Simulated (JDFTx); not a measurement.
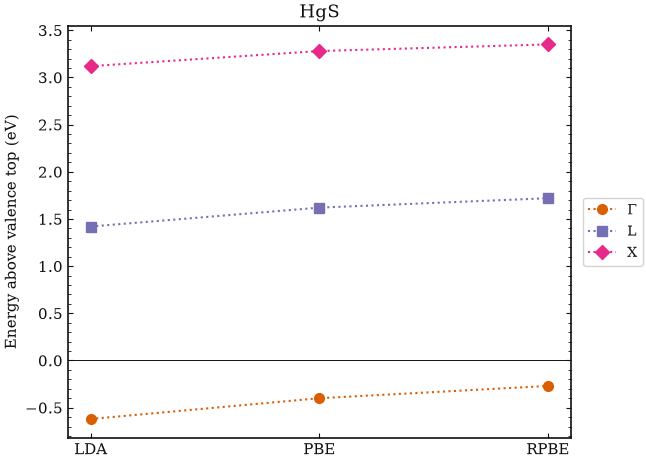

Lowest conduction level at each named k point, counted from the valence-band top at Γ, by several methods on one cell of zincblende HgS, space group F-43m, 2 atoms in the primitive cell, volume scaled by a factor 0.96; cubic a = 5.773 Å. All runs are without spin-orbit coupling and carry no moments. The cell is at 7 GPa in PBE. A negative value at Γ means that the s-like level, then filled, lies under the p-like triplet: the bands are inverted and there is no gap.

How do the methods rank at Γ?

Answer. From low to high: LDA −0.62, PBE −0.40, RPBE −0.27 eV.

```
method  program  Γ (eV)  L (eV)  X (eV)
   LDA    JDFTx   −0.62    1.42    3.12
   PBE    JDFTx   −0.40    1.62    3.28
  RPBE    JDFTx   −0.27    1.72    3.35
```

Settings. LDA: PseudoDojo-SR-LDA-0.4.1-standard with smoothed tails, 8×8×8 k mesh, 816 eV cutoff, Fermi-Dirac smearing of 0.05 eV (JDFTx 1.7.0 (patched build)). PBE: PseudoDojo-SR-PBE-0.5-standard, 8×8×8 k mesh, 898 eV cutoff, Fermi-Dirac smearing of 0.05 eV (JDFTx 1.7.0 (patched build)). RPBE: PseudoDojo-SR-PBE-0.5-standard, 8×8×8 k mesh, 898 eV cutoff, Fermi-Dirac smearing of 0.05 eV (JDFTx).

These are three of the 6 methods that were run on this cell. Runs that lie over 0.07 eV from the median of the programs for their method weren't drawn. Spin-orbit coupling is left out, which matters for Hg. The usual form of HgS is cinnabar. RPBE: the potentials were made for another functional. Whether the bands of zincblende HgS are inverted is disputed; GW and measurements point to a positive gap.

Wall time of the runs with 2 atoms in the input: LDA equation of state, 61 s on one thread of Intel Xeon Platinum 8375C (Ice Lake); PBE equation of state, 62 s on one thread of Arm Neoverse V1; RPBE equation of state, 80 s on one thread of Arm Neoverse V1. Launch command: `jdftx -c 1 -i HgS.in -o HgS.out`. The times give a sense of scale, and aren't a controlled comparison. The hosts were shared with other jobs, which can slow a run.
